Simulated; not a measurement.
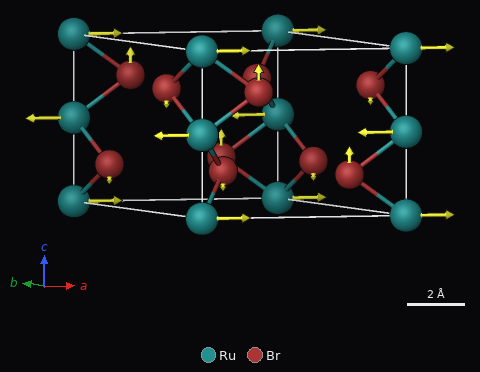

One vibrational mode of a crystal of RuBr3 at the zone centre. The yellow arrows give the relative displacements of the atoms. A ball-and-stick model of the cell of the calculation, seen from a free direction.

Theory: DFT PBE, scalar-relativistic, plane waves, PAW. (plane-wave cutoff 420 eV; k-point mesh 6 × 6 × 6; occupations fermi dirac; smearing width 0.15 eV; no spin polarisation)

The frequencies depend somewhat on the k-mesh and the smearing.

Question: Describe the mode and give its frequency.

Answer: This is the E₂u mode (doubly degenerate; one member of the set is drawn) at 6.27 THz, optical level 11 of 14, counted from below, silent by symmetry (neither infrared- nor Raman-active). Atoms of one kind move against one another, with no net shift of any sublattice; it stretches the shortest Br–Ru bonds (2.51 Å); the kinetic energy is shared as Ru 78 %, Br 22 %.

The PBE phonon run behind this needed 17 min on one thread of Intel Xeon Platinum 8488C (Sapphire Rapids), with a peak memory of 1.8 GiB. The host was shared, and the program was a development build.
